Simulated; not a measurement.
System: fluorite-type PtIn₂, space group Fm-3m (No. 225), 3 atoms in the primitive cell.

```
Pt In
1.0
     0.00000    3.18200    3.18200
     3.18200    0.00000    3.18200
     3.18200    3.18200    0.00000
Pt In
1 2
Direct
  0.00000 0.00000 0.00000
  0.75000 0.75000 0.75000
  0.25000 0.25000 0.25000
```

Level of theory: PBE, built-in PAW, no spin polarisation, no spin-orbit coupling, 7×7×7 k mesh, 420 eV cutoff, Fermi-Dirac smearing of 0.05 eV.

What will the band structure look like? The path is Γ–X–W–K–Γ–L–U–W–L–K|U–X.

A metal: 3 bands cross the Fermi level along this path. Bands cross the Fermi level on Γ–X, K–Γ, Γ–L, L–U, W–L and L–K, and not on X–W, W–K, U–W and U–X. At X the nearest levels lie 1.55 eV below and 1.57 eV above the Fermi level.

Spin-orbit coupling is left out, which matters for Pt and In. The cell is at 6 GPa in this functional.

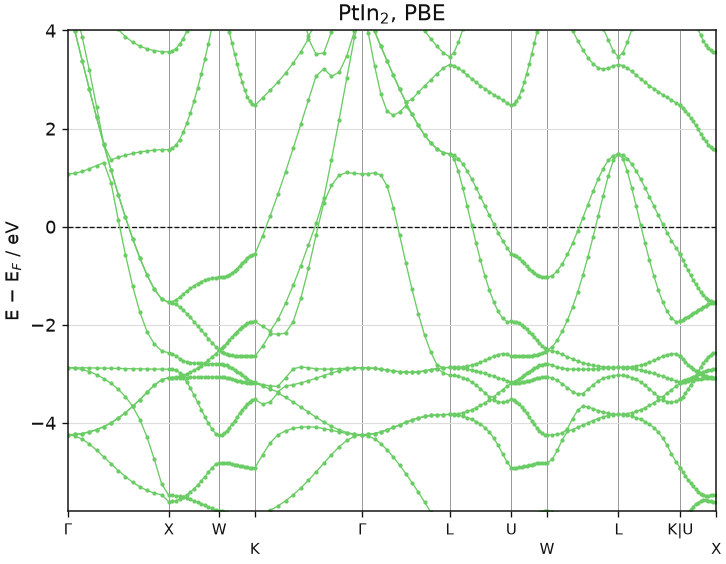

Band structure. Energies are counted from the Fermi level.

Cost: a run of the PBE band structure behind this (3 atoms in its input) took 5.4 s of wall time on one thread of Intel Xeon at 2.3 GHz, with a peak memory of 0.42 GiB. The host was shared, and the program was a development build.
